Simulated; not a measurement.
Single-point calculation of SrVO₃ (part 3 of 3)

The same run, continued: SrVO₃ (Pm-3m, 5 atoms in the cell); DFT r2SCAN+U+J, scalar-relativistic, plane waves, PAW, U = 2 eV, J = 0.7 eV on V atom 2 d, spin-polarised; cutoff 500 eV, 5×5×5 k-mesh, Gaussian smearing of 0.05 eV, collinear spins. The structure derives from an entry of the Crystallography Open Database. It belongs to a series of runs on one base structure; here: random orbitals: random, high filling.

Geometry of the input (Å; fractional positions):
```
3.8409  0.0000  0.0000
0.0000  3.8409  0.0000
0.0000  0.0000  3.8409
Sr 0.5000  0.5000  0.5000
V  0.0000  0.0000  0.0000
O  0.5000  0.0000  0.0000
O  0.0000  0.5000  0.0000
O  0.0000  0.0000  0.5000
```

```
this state was not tested for a lower state beside it, because the mixer in use, unlike msr1, does not test its closes by its own steps (another_mixer; see scf.mixing.algorithm and scf.lower_state_search)
SCF converged after 44 iterations
Magnetization: 1.0000 μB (21.0000 up, 20.0000 down)
Absolute magnetization: 1.3573 μB (∫|ρ↑−ρ↓|, with the PAW one-centre terms)
Spin contamination: 0.0539 ħ² per cell (⟨S²⟩ above its minimum at these occupations)
Per-site moments (μB) at R_I (Å): [(0.00012866975461313937, 1.1203194797830784), (0.8825574972674428, 0.79218550125), (-0.050418715780132226, 0.79218550125), (-0.05042218690673834, 0.79218550125), (-0.051936517887090417, 0.79218550125)]
Free energy (F): -8184.088912 eV
Harris-Foulkes:  -8184.088912 eV  (|F-HF|=3.69e-8)
Internal energy: -8184.086745 eV  (E = F + TS)
E sigma→0 (E₀):  -8184.087828 eV
Entropy (-TS):   -0.002167 eV (-0.433 meV/atom)
Fermi energy:    11.815828 eV
--- Per-component energies (eV) ---
  E_band       = -258.670533
  E_kinetic    = 1114.997309
  E_local      = -2637.733513  (includes V_loc(G=0)·N_el)
  E_nonlocal   = 292.821036
  E_hartree    = 981.928909
  E_xc         = -514.301338
  E_vxc        = -683.913152  (∫ρ·V_xc dr)
  E_hubbard    = 1.227327  (on-site DFT+U / exact-exchange correction)
  E_vhub       = 0.324820  (the Hubbard potential's part of the band-sum identity)
  E_paw        = -4313.464615  (= ΣΔE_a)
  E_vpaw       = -350.974568  (= ΣTr[D̂ρ^β])
  E_aug_tail   = 0.003310  (compensation charges beyond the density's cutoff)
  E_vtau       = 41.947501  (kinetic-family band-sum trace: ∫τ·v_τ [+ j·A + Jᵃ·Aᵃ] dr)
  E_ewald      = -3109.057530
  E_core_change = -0.507640  (= ΣΔE_core)
  E_smearing   = -0.002167  (= −TS)
  E_closure    = -0.000000  (closes the sum)
  Σ components = -8184.088912   (vs F -8184.088912, Δ=0.00e0)
--- DFT+U+J on-site energies (Liechtenstein; fll double counting; per corrected site; eV) ---
  site 1 (l=d): U=2.0000  J=0.7000  Tr N=3.2767  E_int=7.707463  E_dc=6.480135  E_U=1.227327
--- Specified on-site occupations, and those of the state reported ---
  electrons in the specified blocks: 1.1500 specified, 3.2767 found
  site 1 (l=d) ↑: largest change of an orbital's occupation 0.5484; electrons 1.0500 specified, 2.2333 found; spectral distance 0.9152
  site 1 (l=d) ↓: largest change of an orbital's occupation 0.2739; electrons 0.1000 specified, 1.0434 found; spectral distance 0.4496
--- Forces (eV/Å), atoms counted from 1 ---
  atom   1  Sr     0.00000000     0.00000000     0.00000000
  atom   2  V      0.00000000     0.00000000     0.00000000
  atom   3  O      0.00000000     0.00000000     0.00000000
  atom   4  O      0.00000000     0.00000000     0.00000000
  atom   5  O      0.00000000     0.00000000     0.00000000
  max |Σ_I F_I| component: 0.00e0 eV/Å
--- Stress (GPa, compression-positive) ---
        0.811674      -0.208884      -0.000760
       -0.208863       0.811353       0.001622
       -0.000898       0.001739       0.455033
  P = ⅓ Tr σ = 0.6927 GPa (6.927 kbar)
--- Band table (eV; the first three rows and the last of 126) ---
  k-point 0 ↑: bands = ["-56.9952", "-29.6729", "-29.6725", "-29.6599", "-23.3095", "-8.5090", "-7.2889", "-7.2707", "-4.7064", "-4.7042", "-4.7029", "6.9387", "6.9440", "6.9502", "8.9902", "8.9952", "8.9996", "9.8563", "9.8625", "9.8630", "10.3075", "10.3436", "10.5363", "13.7285", "13.7974", "16.3876"]
  k-point 1 ↑: bands = ["-56.9950", "-29.6845", "-29.6720", "-29.6593", "-23.2983", "-8.5037", "-7.3180", "-7.2568", "-4.6849", "-4.6830", "-4.4908", "6.4059", "6.9224", "6.9246", "8.2626", "8.3080", "8.6793", "8.8433", "9.5821", "9.5943", "10.3734", "11.3547", "11.5188", "13.8085", "14.8059", "17.0627"]
  k-point 2 ↑: bands = ["-56.9945", "-29.7032", "-29.6711", "-29.6584", "-23.2801", "-8.5834", "-7.2342", "-7.2108", "-4.6497", "-4.6482", "-4.1984", "5.5427", "6.9326", "6.9343", "7.4860", "7.5488", "7.8267", "8.2324", "9.4218", "9.4252", "10.4203", "12.3275", "12.4861", "13.8206", "15.9568", "18.2172"]
  k-point 62 ↓: bands = ["-55.5108", "-28.2490", "-28.2312", "-28.1430", "-23.2631", "-8.2713", "-7.4087", "-7.3407", "-4.7495", "-4.5202", "-4.3554", "5.5491", "6.3103", "6.7017", "6.7221", "6.9877", "7.7879", "9.0102", "9.0810", "9.3341", "13.9196", "14.5512", "14.6058", "15.7667", "17.1208", "18.8976"]
Occupation matrices written to [file]
--- Löwdin populations: 5 sites ---
  site symbol       q [e]    m [muB]
     0     Sr      8.2416     0.0000
     1      V     11.6812     1.1970
     2      O      6.9226    -0.0694
     3      O      6.9226    -0.0694
     4      O      6.9208    -0.0713
  spilling = 0.007590 (of n_electrons = 41.000000)
--- Occupation matrices: 1 shell (run DFT+U table (all-electron-ortho-atomic); ε = 2.00e-2, under-converged) ---
  V1 d_3D: site group Oh (m-3m)
  V1 d_3D up     Tr n = 2.2333  λ = 0.305 0.307 0.492 0.560 0.570  [2× x2-y2 0.50 (Eg 1.00) Eg(1.00) | yz 0.50 (T2g 1.00) T2g(1.00) | 2× xy 0.50 (T2g 1.00) T2g(1.00)]
  V1 d_3D dn     Tr n = 1.0434  λ = 0.149 0.150 0.156 0.293 0.294  [3× xz 0.33 (T2g 1.00) T2g(1.00) | 2× x2-y2 0.50 (Eg 1.00) Eg(1.00)]
  specified occupation → V1 d_3D up: matrix, ‖Δ‖_F = 1.0442, Tr Δ = -1.1833, displaced = 1.1340, d_λ = 0.9152; orbital distance = 1.1983
  specified occupation → V1 d_3D dn: matrix, ‖Δ‖_F = 0.4496, Tr Δ = -0.9434, displaced = 0.4717, d_λ = 0.4496; orbital distance = 0.0000
  Tr n, λ and their labels are of the run-group-symmetrised matrices; stabiliser: 8 of 96 elements of G0×{1,Θ} (closed), max defect 9.0e-4 at τ = 4.4e-3
```

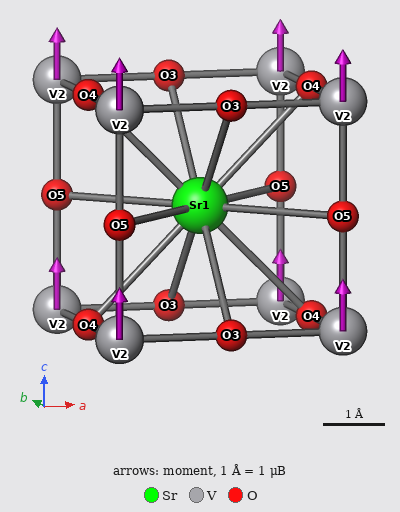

Magnetic moments of the sites as pink arrows (ball-and-stick view of the cell of the calculation, seen slightly off an axis; atoms are numbered from 1 in the order of the input); small moments hardly show. The run is collinear, so the axis drawn is arbitrary. Site moments: V2 (0.88 μB); all 3 O atoms (−0.05 μB). They are counted near the atoms and needn't add up to the moment of the cell.

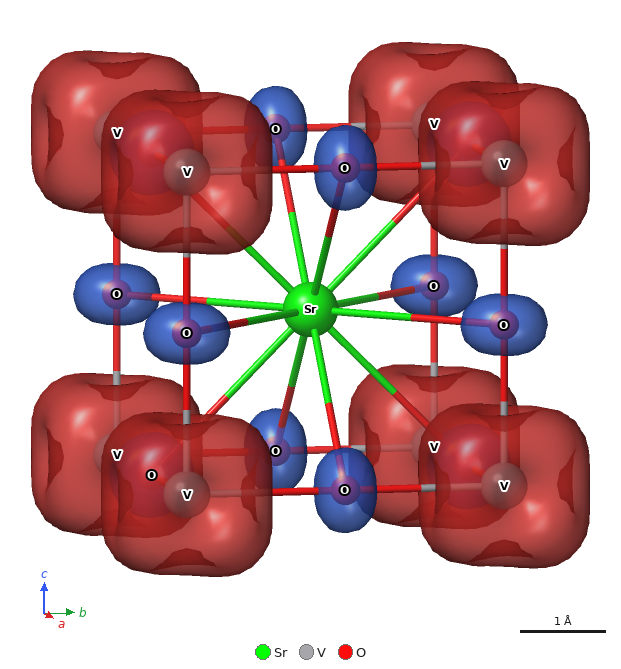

Isosurfaces of the magnetisation density (up minus down) at +0.04 (red) and −0.04 e/Å³ (blue), seen slightly off an axis. Sticks mark near contacts. The outline is the cell set on symmetry axes. The cell of the calculation (5 atoms) carries 1.0 μB net. The plotted fields are those of the smooth pseudo-waves, so they aren't physical inside the PAW spheres.

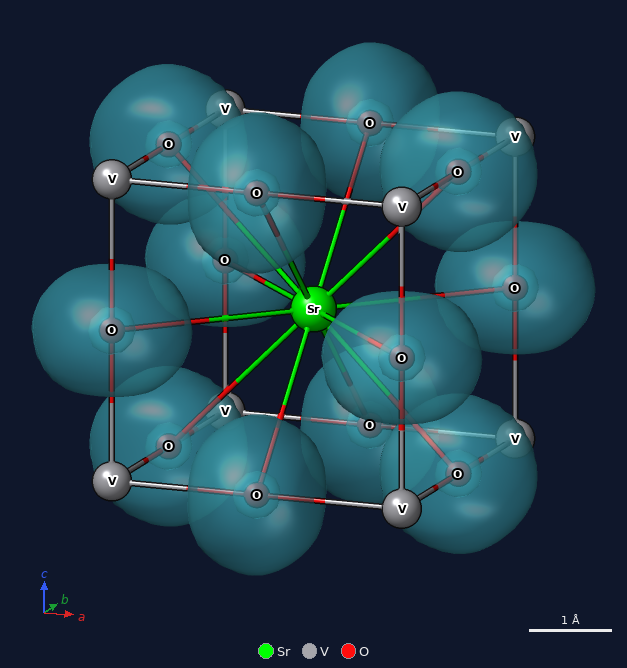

Isosurface of the electron localisation function at 0.6 (cyan), seen slightly off an axis. Only the valence region is drawn (cores and ρ < 0.01 e/Å³ removed). Sticks mark near contacts. The outline is the cell set on symmetry axes. Profiles from the grid: V–O (1.92 Å): the ELF is about 0.20 at the midpoint (no shared pair; the contact is polar). Sr–O (2.72 Å): the ELF is about 0.05 at the midpoint; no shared pair; the contact is polar.

The run behind this (5 atoms in its input) took 36 s on 4 threads of Arm Neoverse V1, with a peak memory of 0.71 GiB. The command was `dft run input.yaml --threads 4 --pin off --max-ram 6144MiB --backend cpu --events-out ev --progress --plain --runs-dir out`. The host was shared with other jobs. The program was a development build.
